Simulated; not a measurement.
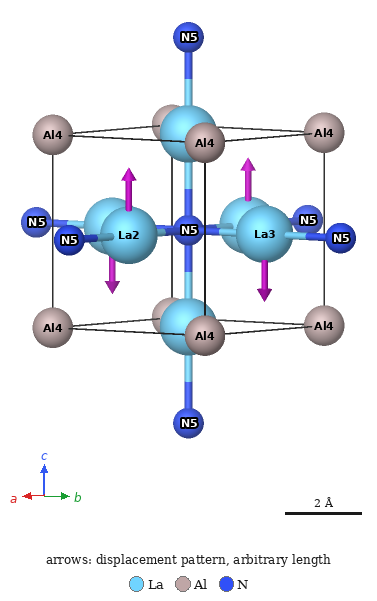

The lowest optical mode of a crystal of La$_{3}$AlN, space group Pm-3m (No. 221), at the zone centre. Displacements are drawn as purple arrows; their common scale and sign are arbitrary. Style: ball-and-stick. Shown: the cell of the calculation, from a free direction.

The calculation used an electronic-structure code, DFT PBE, scalar-relativistic, plane waves, PAW.

The input:
```yaml
crystal:
  lattice:
    - [5.0970415914, 0.0, 0.0]
    - [0.0, 5.0970415914, 0.0]
    - [0.0, 0.0, 5.0970415914]
  atoms:
    - { symbol: La, position: [0.5, 0.5, 0.0] }
    - { symbol: La, position: [0.0, 0.5, 0.5] }
    - { symbol: La, position: [0.5, 0.0, 0.5] }
    - { symbol: Al, position: [0.0, 0.0, 0.0] }
    - { symbol: "N", position: [0.5, 0.5, 0.5] }
basis:
  ecutwfc: 420
kpoints:
  mp_grid: { grid: [8, 8, 8] }
hamiltonian:
  xc: pbe
scf:
  occupations: { method: fermi_dirac, width: 0.15 }
output:
  eigenvalues: true
phonons:
  method: dfpt
  eigenvectors: true
```

Run as
```bash
dft run input.yaml --threads 1 --pin off --max-ram 2560MiB --backend cpu --events-out ev --progress --plain --runs-dir out
```

The frequencies depend somewhat on the k-mesh and the smearing.

**Is the structure stable against all modes at this point?**

Yes: this softest mode has a real frequency, and so have all others here. That speaks for this wave vector alone: the rest of the zone wasn't checked in this run. This is the T₂u mode (triply degenerate; one member of the set is drawn) at 76 cm⁻¹, the lowest optical level, silent by symmetry (neither infrared- nor Raman-active). The Al and N atoms stay at rest; all motion is along c; atoms of one kind move against one another, with no net shift of their sublattice; the La–N bond lengths don't change to first order, so for these it is a bending, tilting or sliding motion.

Time and hardware: the PBE phonon run behind this took 12 min on one thread of Intel Xeon at 2.5 GHz (Skylake/Cascade Lake), with a peak memory of 1.9 GiB. The host was shared with other jobs. The program was a development build.
